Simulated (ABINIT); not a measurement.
**TaRu: single-point calculation**

- system: TaRu (P4/mmm, 2 atoms in the cell)
- method: Kohn-Sham DFT of a periodic cell, PBEsol, JTH PAW PBE v2.0, no spin polarisation (ABINIT 10.8.3)

The structure derives from an entry of the Crystallography Open Database. The geometry was changed: biaxial strain of 1 %.

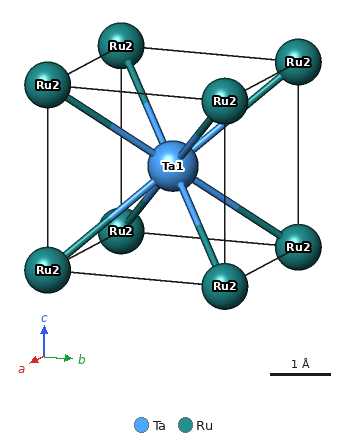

Fig. 1: The input geometry (ball-and-stick view of the cell of the calculation, seen slightly off an axis; atoms are numbered from 1 in the order of the input). An atom can appear more than once, as a periodic image.

**Key numbers**

- outcome: converged
- space group (tolerance 0.01 Å): P4/mmm (123)
- electrons treated: 29
- free energy: −4210.4334 eV
- Fermi energy: 7.121 eV
- gap on the k-point mesh: none (metallic)
- pressure: −14.79 GPa
- largest force (length of the vector): under 0.001 eV/Å
- hardware: 1 thread of Intel Xeon (Granite Rapids), 128 GiB of memory available, shared host
- wall time: 32 s
- peak memory: 0.13 GiB

**Notes**

Spin–orbit coupling is left out, which matters for Ta. The cell is under a tension of 14.8 GPa at this level, so it is not at its volume of zero pressure.

**Input**
```
# Pseudopotentials
pp_dirpath "./"
pseudos "Ta.GGA_PBE-JTH.xml, Ru.GGA_PBE-JTH.xml"

# Structure
acell 3*1.0 Angstrom
rprim
     3.2188700000     0.0000000000     0.0000000000
     0.0000000000     3.2188700000     0.0000000000
     0.0000000000     0.0000000000     3.1870000000
ntypat 2
znucl 73 44
natom 2
typat 1 2
xred
     0.5000000000     0.5000000000     0.5000000000
     0.0000000000     0.0000000000     0.0000000000
chkprim 0
chksymtnons 0
tolsym 1.0e-6

# Plane-wave basis
ecut 19.0
pawecutdg 38.0
pawxcdev 0

# k points
kptopt 1
ngkpt 8 8 8
nshiftk 1
shiftk 0.0 0.0 0.0

# Exchange and correlation
ixc -116133

# Bands and occupations
nband 19
occopt 3
tsmear 0.05 eV

# SCF cycle
nstep 100
tolvrs 1.0e-9

# Output
iomode 3
prtwf 0
prtden 0
prteig 0
prtebands 0
enunit 1
```

Command:
```bash
abinit run.abi > log 2>&1
```

**Output**
```
.Version 10.8.3 of ABINIT
 Symmetries : space group P4/m m m (#123); Bravais tP (primitive tetrag.)
================================================================================
 Values of the parameters that define the memory need of the present run
     intxc =       0    ionmov =       0      iscf =      17    lmnmax =      18
     lnmax =       6     mgfft =      24  mpssoang =       3    mqgrid =    3001
     natom =       2  nloc_mem =       2    nspden =       1   nspinor =       1
    nsppol =       1      nsym =      16    n1xccc =       1    ntypat =       2
    occopt =       3   xclevel =       2
       mpw =         900          nfft =       13824          nkpt =          75
 PAW method is used; the additional fine FFT grid is defined by:
   mgfftf=        36    nfftf =     46656
================================================================================
================================================================================

--------------------------------------------------------------------------------
------------- Echo of variables that govern the present computation ------------
--------------------------------------------------------------------------------
 -outvars: echo values of preprocessed input variables --------
            acell      1.8897261259E+00  1.8897261259E+00  1.8897261259E+00 Bohr
              amu      1.80947900E+02  1.01070000E+02
          chkprim           0
      chksymtnons           0
             ecut      1.90000000E+01 Hartree
           enunit           1
                       outvar_i_n : Printing only first  50 k-points.
              ixc     -116133
                       outvar_i_n : Printing only first  50 k-points.
         kptrlatt        8    0    0      0    8    0      0    0    8
          kptrlen      4.81804573E+01
            natom           2
            nband          19
            ngfft          24      24      24
          ngfftdg          36      36      36
             nkpt          75
            nstep         100
             nsym          16
           ntypat           2
                       prtocc : prtvol=0, do not print more k-points.
           occopt           3
        pawecutdg      3.80000000E+01 Hartree
         pawxcdev           0
           prtden           0
        prtebands           0
           prteig           0
            prtwf           0
            rprim      3.2188700000E+00  0.0000000000E+00  0.0000000000E+00
                       0.0000000000E+00  3.2188700000E+00  0.0000000000E+00
                       0.0000000000E+00  0.0000000000E+00  3.1870000000E+00
          spgroup         123
           tolsym      1.00000000E-06
           tolvrs      1.00000000E-09
           tsmear      1.83746611E-03 Hartree
            typat      1  2
           useylm           1
                       outvars : Printing only first  50 k-points.
           xangst      1.6094350000E+00  1.6094350000E+00  1.5935000000E+00
                       0.0000000000E+00  0.0000000000E+00  0.0000000000E+00
            xcart      3.0413913675E+00  3.0413913675E+00  3.0112785816E+00
                       0.0000000000E+00  0.0000000000E+00  0.0000000000E+00
             xred      5.0000000000E-01  5.0000000000E-01  5.0000000000E-01
                       0.0000000000E+00  0.0000000000E+00  0.0000000000E+00
            znucl       73.00000   44.00000

================================================================================

 chkinp: Checking input parameters for consistency.

================================================================================
== DATASET  1 ==================================================================

--- !DatasetInfo
iteration_state: {dtset: 1, }
dimensions: {natom: 2, nkpt: 75, mband: 19, nsppol: 1, nspinor: 1, nspden: 1, mpw: 900, }
cutoff_energies: {ecut:  19.0, pawecutdg:  38.0, }
electrons: {nelect:   2.90000000E+01, charge:   0.00000000E+00, occopt:   3.00000000E+00, tsmear:   1.83746611E-03, }
meta: {optdriver: 0, ionmov: 0, optcell: 0, iscf: 17, paral_kgb: 0, }
...

 Real(R)+Recip(G) space primitive vectors, cartesian coordinates (Bohr,Bohr^-1):
 R(1)=  6.0827827  0.0000000  0.0000000  G(1)=  0.1643984  0.0000000  0.0000000
 R(2)=  0.0000000  6.0827827  0.0000000  G(2)=  0.0000000  0.1643984  0.0000000
 R(3)=  0.0000000  0.0000000  6.0225572  G(3)=  0.0000000  0.0000000  0.1660424
 Unit cell volume ucvol=  2.2283610E+02 bohr^3
 Angles (23,13,12)=  9.00000000E+01  9.00000000E+01  9.00000000E+01 degrees

 Coarse grid specifications (used for wave-functions):

 getcut: wavevector=  0.0000  0.0000  0.0000  ngfft=  24  24  24
         ecut(hartree)=     19.000   => boxcut(ratio)=   2.01079

 Fine grid specifications (used for densities):

 getcut: wavevector=  0.0000  0.0000  0.0000  ngfft=  36  36  36
         ecut(hartree)=     38.000   => boxcut(ratio)=   2.13277

--- Pseudopotential description ------------------------------------------------
- pspini: atom type   1  psp file is ./Ta.GGA_PBE-JTH.xml
 Pseudopotential format is: paw10
 basis_size (lnmax)=  6 (lmn_size= 18), orbitals=   0   0   1   1   2   2
 Spheres core radius: rc_sph= 2.41973345
 Shapefunction is SIN type: shapef(r)=[sin(pi*r/rshp)/(pi*r/rshp)]**2
 Radius for shape functions =  2.11065461
 Compensation charge density is not taken into account in XC energy/potential

- pspini: atom type   2  psp file is ./Ru.GGA_PBE-JTH.xml
 Pseudopotential format is: paw10
 basis_size (lnmax)=  6 (lmn_size= 18), orbitals=   0   0   1   1   2   2
 Spheres core radius: rc_sph= 2.21046734
 Shapefunction is SIN type: shapef(r)=[sin(pi*r/rshp)/(pi*r/rshp)]**2
 Radius for shape functions =  2.00219127
 Compensation charge density is not taken into account in XC energy/potential

   3.16297741E+03                                ecore*ucvol(ha*bohr**3)
--------------------------------------------------------------------------------

================================================================================

--- !BeginCycle
iteration_state: {dtset: 1, }
solver: {iscf: 17, nstep: 100, nline: 4, wfoptalg: 10, }
tolerances: {tolvrs: 1.00E-09, }
...

     iter   Etot(hartree)      deltaE(h)  residm     nres2
 ETOT  1  -150.12894614427    -1.501E+02 1.228E+01 2.244E+01
 ETOT  2  -154.91541145159    -4.786E+00 1.849E-01 3.642E+01
 ETOT  3  -154.75470870621     1.607E-01 1.538E-01 7.453E+00
 ETOT  4  -154.75249995514     2.209E-03 6.520E-02 3.661E+00
 ETOT  5  -154.74090299549     1.160E-02 3.467E-02 4.183E+00
 ETOT  6  -154.73141924160     9.484E-03 1.770E-02 2.187E-01
 ETOT  7  -154.73109528017     3.240E-04 4.497E-03 1.543E-01
 ETOT  8  -154.73058671007     5.086E-04 3.403E-03 1.670E-02
 ETOT  9  -154.73059796387    -1.125E-05 2.156E-03 8.685E-03
 ETOT 10  -154.73058456810     1.340E-05 1.601E-03 4.627E-03
 ETOT 11  -154.73057238132     1.219E-05 1.009E-03 1.735E-04
 ETOT 12  -154.73057317004    -7.887E-07 6.353E-04 1.455E-06
 ETOT 13  -154.73057318635    -1.631E-08 3.817E-04 2.481E-07
 ETOT 14  -154.73057318600     3.486E-10 2.556E-04 2.537E-07
 ETOT 15  -154.73057318569     3.065E-10 1.512E-04 1.009E-08
 ETOT 16  -154.73057318570    -8.669E-12 1.013E-04 3.954E-09
 ETOT 17  -154.73057318570     2.956E-12 9.766E-05 5.205E-10

 At SCF step   17       nres2   =  5.21E-10 < tolvrs=  1.00E-09 =>converged.

 Cartesian components of stress tensor (hartree/bohr^3)
  sigma(1 1)=  4.70344190E-04  sigma(3 2)=  0.00000000E+00
  sigma(2 2)=  4.70344190E-04  sigma(3 1)=  0.00000000E+00
  sigma(3 3)=  5.67429504E-04  sigma(2 1)=  0.00000000E+00

--- !ResultsGS
iteration_state: {dtset: 1, }
comment   : Summary of ground state results
lattice_vectors:
- [  6.0827827,   0.0000000,   0.0000000, ]
- [  0.0000000,   6.0827827,   0.0000000, ]
- [  0.0000000,   0.0000000,   6.0225572, ]
lattice_lengths: [   6.08278,    6.08278,    6.02256, ]
lattice_angles: [ 90.000,  90.000,  90.000, ] # degrees, (23, 13, 12)
lattice_volume:   2.2283610E+02
convergence: {deltae:  2.956E-12, res2:  5.205E-10, residm:  9.766E-05, diffor: null, }
etotal    :  -1.54730573E+02
entropy   :   0.00000000E+00
fermie    :   2.61673634E-01
cartesian_stress_tensor: # hartree/bohr^3
- [  4.70344190E-04,   0.00000000E+00,   0.00000000E+00, ]
- [  0.00000000E+00,   4.70344190E-04,   0.00000000E+00, ]
- [  0.00000000E+00,   0.00000000E+00,   5.67429504E-04, ]
pressure_GPa:  -1.4790E+01
xred      :
- [  5.0000E-01,   5.0000E-01,   5.0000E-01, Ta]
- [  0.0000E+00,   0.0000E+00,   0.0000E+00, Ru]
cartesian_forces: # hartree/bohr
- [ -0.00000000E+00,  -0.00000000E+00,  -0.00000000E+00, ]
- [ -0.00000000E+00,  -0.00000000E+00,  -0.00000000E+00, ]
force_length_stats: {min:   0.00000000E+00, max:   0.00000000E+00, mean:   0.00000000E+00, }
...

 Integrated electronic density in atomic spheres:
 ------------------------------------------------
 Atom  Sphere_radius  Integrated_density
    1        2.41973         10.47716664
    2        2.21047         13.71530681

================================================================================

 ----iterations are completed or convergence reached----

 Mean square residual over all n,k,spin=   28.557E-08; max=  97.658E-06
 reduced coordinates (array xred) for    2 atoms
       0.500000000000      0.500000000000      0.500000000000
       0.000000000000      0.000000000000      0.000000000000
 rms dE/dt=  0.0000E+00; max dE/dt=  0.0000E+00; dE/dt below (all hartree)
    1       0.000000000000      0.000000000000      0.000000000000
    2       0.000000000000      0.000000000000      0.000000000000

 cartesian coordinates (angstrom) at end:
    1      1.60943500000000     1.60943500000000     1.59350000000000
    2      0.00000000000000     0.00000000000000     0.00000000000000

 cartesian forces (hartree/bohr) at end:
    1     -0.00000000000000    -0.00000000000000    -0.00000000000000
    2     -0.00000000000000    -0.00000000000000    -0.00000000000000
 frms,max,avg= 0.0000000E+00 0.0000000E+00   0.000E+00  0.000E+00  0.000E+00 h/b

 cartesian forces (eV/Angstrom) at end:
    1     -0.00000000000000    -0.00000000000000    -0.00000000000000
    2     -0.00000000000000    -0.00000000000000    -0.00000000000000
 frms,max,avg= 0.0000000E+00 0.0000000E+00   0.000E+00  0.000E+00  0.000E+00 e/A
 length scales=  1.889726125908  1.889726125908  1.889726125908 bohr
              =  1.000000000000  1.000000000000  1.000000000000 angstroms
 Fermi (or HOMO) energy (eV) =   7.12050   Average Vxc (eV)= -12.74912
 Eigenvalues (   eV  ) for nkpt=  75  k points:
 kpt#   1, nband= 19, wtk=  0.00195, kpt=  0.0000  0.0000  0.0000 (reduced coord)
 -65.92596  -61.63980  -35.92727  -35.92185  -35.92185  -27.94108  -27.94108  -27.92875
  -1.58493    1.45827    1.47102    4.80196    4.88322    4.88322    8.01077    8.14966
  10.99246   10.99246   11.00505
 prteigrs : prtvol=0 or 1, do not print more k-points.

--- !EnergyTerms
iteration_state     : {dtset: 1, }
comment             : Components of total free energy in Hartree
kinetic             :  1.73780740868379E+01
hartree             :  2.41157920790113E+01
xc                  : -1.19316425977088E+01
Ewald energy        : -1.26962249636790E+02
psp_core            :  1.41941879210760E+01
local_psp           : -6.17739436781881E+01
PAW spherical_terms : -9.74981245468616E+00
internal            : -1.54729594280448E+02
'-kT*entropy'       : -9.67883987010013E-04
total_energy        : -1.54730562164435E+02
total_energy_eV     : -4.21043309111422E+03
...

--- !EnergyTermsDC
iteration_state     : {dtset: 1, }
comment             : '"Double-counting" decomposition of free energy'
band_energy         : -2.17242569396515E+01
Ewald energy        : -1.26962249636790E+02
psp_core            :  1.41941879210760E+01
xc_dc               : -2.69930756453540E+01
PAW spherical_terms :  6.75578899900773E+00
internal            : -1.54729605301712E+02
'-kT*entropy'       : -9.67883987010013E-04
total_energy_dc     : -1.54730573185699E+02
total_energy_dc_eV  : -4.21043339101809E+03
...

--- !EnergyTermsWithPAWCore
iteration_state     : {dtset: 1, }
comment             : 'Components of total free energy, including PAW core contributions'
Total energy        : -2.01291611201387E+04
Total energy DC     : -2.01291611311600E+04
Total energy (eV)   : -5.47742378047678E+05
Total energy DC (eV): -5.47742378347582E+05
...

 Cartesian components of stress tensor (hartree/bohr^3)
  sigma(1 1)=  4.70344190E-04  sigma(3 2)=  0.00000000E+00
  sigma(2 2)=  4.70344190E-04  sigma(3 1)=  0.00000000E+00
  sigma(3 3)=  5.67429504E-04  sigma(2 1)=  0.00000000E+00

-Cartesian components of stress tensor (GPa)         [Pressure= -1.4790E+01 GPa]
- sigma(1 1)=  1.38380038E+01  sigma(3 2)=  0.00000000E+00
- sigma(2 2)=  1.38380038E+01  sigma(3 1)=  0.00000000E+00
- sigma(3 3)=  1.66943524E+01  sigma(2 1)=  0.00000000E+00

== END DATASET(S) ==============================================================
================================================================================

 -outvars: echo values of variables after computation  --------
            acell      1.8897261259E+00  1.8897261259E+00  1.8897261259E+00 Bohr
           etotal     -1.5473057319E+02
            fcart     -0.0000000000E+00 -0.0000000000E+00 -0.0000000000E+00
                      -0.0000000000E+00 -0.0000000000E+00 -0.0000000000E+00
            rprim      3.2188700000E+00  0.0000000000E+00  0.0000000000E+00
                       0.0000000000E+00  3.2188700000E+00  0.0000000000E+00
                       0.0000000000E+00  0.0000000000E+00  3.1870000000E+00
           strten      4.7034418962E-04  4.7034418962E-04  5.6742950397E-04
                       0.0000000000E+00  0.0000000000E+00  0.0000000000E+00
           xangst      1.6094350000E+00  1.6094350000E+00  1.5935000000E+00
                       0.0000000000E+00  0.0000000000E+00  0.0000000000E+00
             xred      5.0000000000E-01  5.0000000000E-01  5.0000000000E-01
                       0.0000000000E+00  0.0000000000E+00  0.0000000000E+00
 Calculation completed.
```
